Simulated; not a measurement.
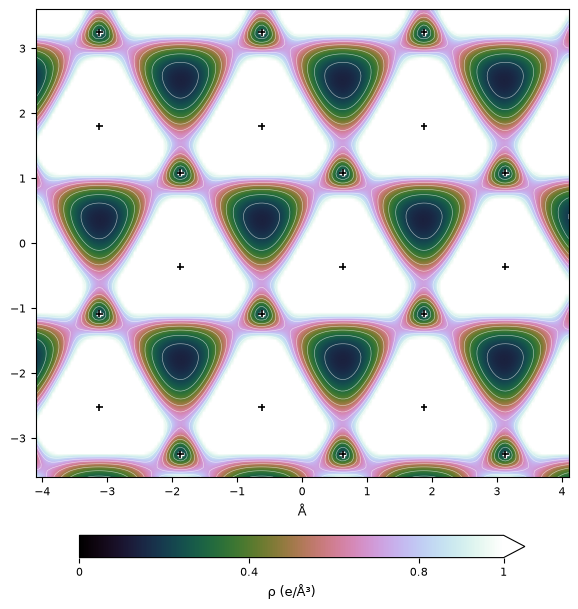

The valence charge density (pseudo) on a plane through atoms (crosses mark nuclei in the plane).

These are results of an electronic-structure code, DFT r2SCAN, scalar-relativistic, plane waves, PAW, not measurements.

Candidates:
A. BN, a = 2.50 Å, b = 2.50 Å, c = 6.87 Å, α = 90.00°, β = 90.00°, γ = 120.00°. Space group P6₃/mmc.
B. InSe, a = 4.04 Å, b = 4.04 Å, c = 26.05 Å, α = 90.00°, β = 90.00°, γ = 120.00°. Space group R3m.
C. Mg, a = 3.16 Å, b = 3.16 Å, c = 5.05 Å, α = 90.00°, β = 90.00°, γ = 120.00°. Space group P6₃/mmc; changed on purpose from its base cell (volume × 0.97, shape and atoms relaxed).

**Which system is this?**

Candidate A: BN on the (001) plane of the conventional cell, which holds B and N. B–N (1.44 Å): ρ is about 1.8 e/Å³ halfway.

Run times: 3 timed runs behind this (inputs of 2 to 4 atoms) took 11 s to 3 min of wall time each, on 1 to 4 threads of Arm Neoverse N1 or Arm Neoverse V1. The hosts were shared, and the program was a development build.
